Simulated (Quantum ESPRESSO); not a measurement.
System: zincblende AlAs, space group F-43m, 2 atoms in the primitive cell.

```
As Al
1.0
     0.00000    2.83040    2.83040
     2.83040    0.00000    2.83040
     2.83040    2.83040    0.00000
As Al
1 1
Direct
  0.75000 0.75000 0.75000
  0.00000 0.00000 0.00000
```

Level of theory: LDA, SG15 PBE 1.2, no spin polarisation, no spin-orbit coupling, 8×8×8 k mesh, 1020 eV cutoff, Fermi-Dirac smearing of 0.05 eV; code Quantum ESPRESSO 7.5.

Predict the main features of the band structure. The path is Γ–X–W–K–Γ–L–U–W–L–K|U–X.

The material is gapped. The gap along this path is 1.24 eV and indirect, from the valence-band top at Γ to the conduction-band bottom at X; the smallest direct gap is 1.78 eV, at Γ. Three bands meet at the valence-band top at Γ: it is triply degenerate (spin aside). The top valence band spans 2.9 eV and the lowest conduction band 3.0 eV. The direct gaps are 7.11 eV at W, 3.46 eV at X and 2.73 eV at L.

The potentials were made for another functional. Spin-orbit coupling is left out, which matters for As. LDA, GGA and most meta-GGA functionals understate gaps.

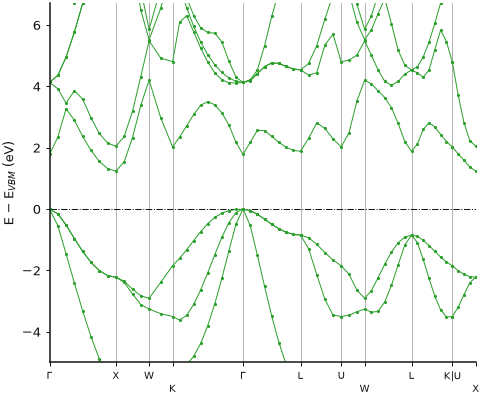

Band structure. Energies are counted from the top of the valence band. The path has few k points, so lines between them are rough.

The LDA band structure behind this (2 atoms in its input) took 57 s of wall time on one thread of Intel Xeon Platinum 8223CL (Skylake/Cascade Lake). The host was shared with other jobs, which can slow a run.
